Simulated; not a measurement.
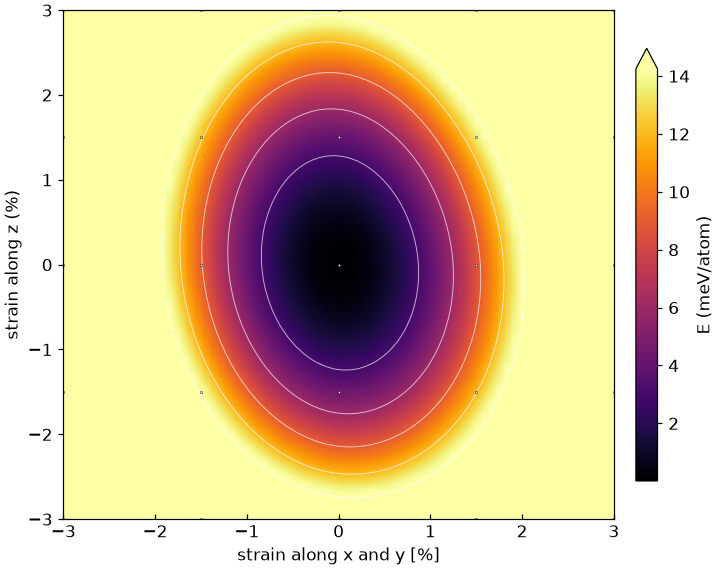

BN (P6_3mc, No. 186; 4 atoms in the cell). The cell is strained homogeneously, by one strain along x and y and another along z, with fractional coordinates fixed (x along [1 0 0], z along [0 0 1] of the conventional cell). Coordinates scanned: (1) strain along x and y; (2) strain along z. The scan uses a 5 × 5 grid. Energies are in meV/atom, from the lowest grid point. Method: DFT PBE, scalar-relativistic, plane waves, PAW. Settings: cutoff 420 eV, k-mesh 12×12×6 in the order of the run's cell vectors, gaussian smearing 0.05 eV, no spin polarisation.

In the figure: a smooth colour map with a few white contour lines, dots at the grid points, one colour for all values above the top of the scale. Between grid points the surface is interpolated.

> Estimate the clamped-ion elastic constants that this map fixes.

With the cell volume of 23.9 Å³, the curvatures of the interpolated surface at its minimum give C₁₁ + C₂₂ + 2C₁₂ ≈ 2100 GPa, C₃₃ ≈ 1000 GPa and C₁₃ + C₂₃ ≈ 116 GPa (clamped ions, Cartesian axes of the cell). A stretch of 1 % along z with free sides (kept equal in x and y) would change the in-plane lengths by about −0.06 %.
